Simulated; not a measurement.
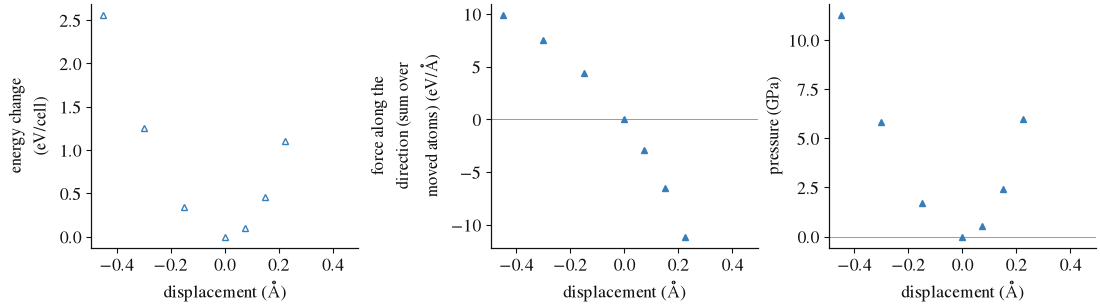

Plotted: energy change, force along the direction (sum over moved atoms) and pressure against displacement for BN, space group F-43m (No. 216).

Structure:
```xyz
8
Lattice="3.6247 0.0000 0.0000 0.0000 -3.6247 0.0000 0.0000 0.0000 -3.6247" Properties=species:S:1:pos:R:3 pbc="T T T"
B     0.0000    0.0000    0.0000
B     1.8123   -1.8123    0.0000
B     1.8123    0.0000   -1.8123
B     0.0000   -1.8123   -1.8123
N     2.7185   -2.7185   -2.7185
N     0.9062   -0.9062   -2.7185
N     0.9062   -2.7185   -0.9062
N     2.7185   -0.9062   -0.9062
```

How it was computed, with an electronic-structure code: one atom of a crystal moved along a line, all else fixed, by plane-wave density functional theory with PAW datasets, free energies less that of the undisturbed cell, pressure positive in compression; scalar-relativistic. Level: PBE, no spin polarisation.

- wave cutoff: 420 eV
- k mesh: 6×6×6
- occupations: Gaussian
- smearing width: 0.05 eV
- k shift: (0, 0, 0) (mesh steps)
- start: relaxed
- moved atom: 5
- direction: (0.5774, 0.5774, 0.5774) (Cartesian unit vector)

The points at displacement 0.300 Å, 0.375 Å and 0.450 Å are left out of the plot. What values does the calculation give there?

```csv
displacement (Å),energy change (eV/cell),force along the direction (sum over moved atoms) (eV/Å),pressure (GPa)
0.300,2.16,-17.1,11.7
0.375,3.73,-25.2,20.3
0.450,6.01,-36.3,32.4
```

Timing: 10 of the runs behind this (PBE single point; inputs of 8 atoms) took 3.4 to 3.6 s of wall time each (median 3.4 s), on one thread of Arm Neoverse V2. Launch command: `dft run input.yaml --threads 1 --pin off --max-ram 2560MiB --backend cpu --events-out ev --progress --plain --runs-dir out`. The hosts were shared with other jobs. The program was a development build.
